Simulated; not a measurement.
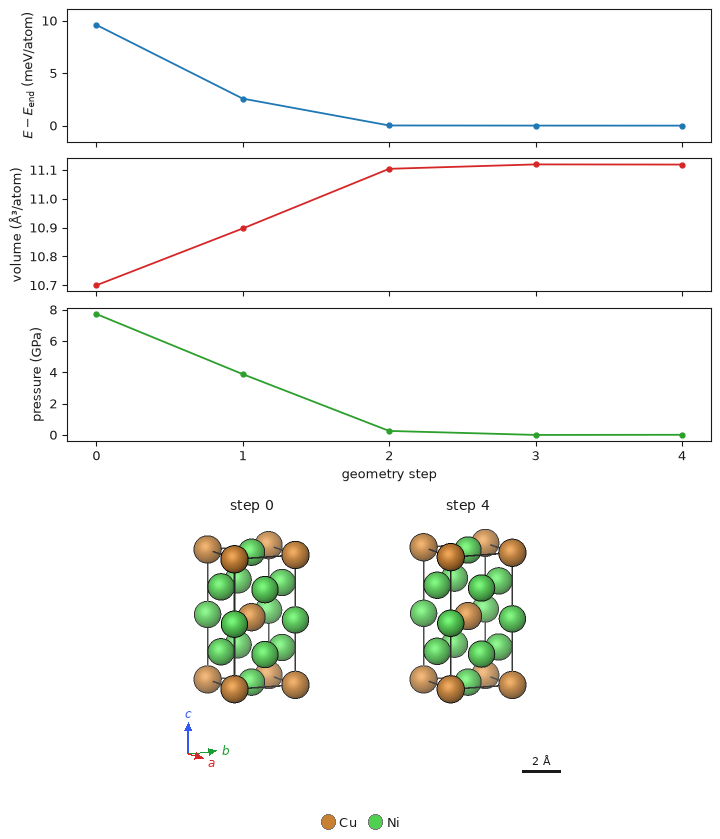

First and last geometry of a relaxation of solid CuNi$_{3}$ (set up in I4/mmm), with the history of the run. A spheres-only model of the conventional cell (2 times the calculation's cell), seen slightly off an axis. Lengths and directions refer to the drawn axes.

Case: ferromagnetic.

Computed with an electronic-structure code, DFT PBE, scalar-relativistic, plane waves, PAW.

Input file:
```yaml
crystal:
  lattice:
    - [-1.75621184, 1.75621184, 3.46917857]
    - [1.75621184, -1.75621184, 3.46917857]
    - [1.75621184, 1.75621184, -3.46917857]
  atoms:
    - { symbol: Cu, position: [0.0, 0.0, 0.0] }
    - { symbol: Ni, position: [0.75, 0.25, 0.5], spin: 2.0 }
    - { symbol: Ni, position: [0.25, 0.75, 0.5], spin: 2.0 }
    - { symbol: Ni, position: [0.5, 0.5, 0.0], spin: 2.0 }
basis:
  ecutwfc: 420
kpoints:
  mp_grid: { grid: [16, 16, 16] }
hamiltonian:
  xc: pbe
scf:
  occupations: { method: gaussian, width: 0.1 }
  lower_state_search: "off"
output:
  forces: true
  stress: true
  eigenvalues: true
  populations: true
  write_density: true
  write_potential: true
  elf: true
  volumetric_format: npy
magnetization:
  spin_polarized: true
relax:
  adjacent_minimum: "off"
  f_tol: 0.01
  max_steps: 60
  cell: { stress_tol: 0.05 }
```

Run as
```bash
dft run input.yaml --threads 1 --pin off --max-ram 2560MiB --backend cpu --events-out ev --progress --plain --runs-dir out
```

> What do the curves and the structures tell?

The run was cut off at its time limit before it had confirmed the relaxation, so the last structure need not be the relaxed one. The atoms keep their places relative to the cell (all moves are under 0.005 Å). Cell: a = b 3.512 → 3.550 Å (+1.1 %), c 6.938 → 7.057 Å (+1.7 %). Volume +3.9 %. Near-neighbour distances that change, for instance: Cu1–Ni2 2.468 → 2.503 Å, Ni2–Ni4 2.468 → 2.503 Å, Cu1–Ni4 2.484 → 2.510 Å, Ni2–Ni3 2.484 → 2.510 Å. The space group stays I4/mmm (No. 139). The energy falls by 9.6 meV per atom in 4 geometry steps. All forces vanish by symmetry, so only the cell relaxes. Pressure: 7.72 GPa at the start and 0.01 GPa at the end. Cost: 8.5 min on 1 thread of Arm Neoverse V2, on a shared host, peak memory 1.2 GiB.

```json
{"step": "0", "E − E(0), meV/atom": "0.00", "pressure, GPa": "7.72", "volume, Å³/atom": "10.700"}
{"step": "1", "E − E(0), meV/atom": "-7.03", "pressure, GPa": "3.88", "volume, Å³/atom": "10.897"}
{"step": "2", "E − E(0), meV/atom": "-9.59", "pressure, GPa": "0.25", "volume, Å³/atom": "11.104"}
{"step": "3", "E − E(0), meV/atom": "-9.60", "pressure, GPa": "0.00", "volume, Å³/atom": "11.119"}
{"step": "4", "E − E(0), meV/atom": "-9.61", "pressure, GPa": "0.01", "volume, Å³/atom": "11.119"}
```
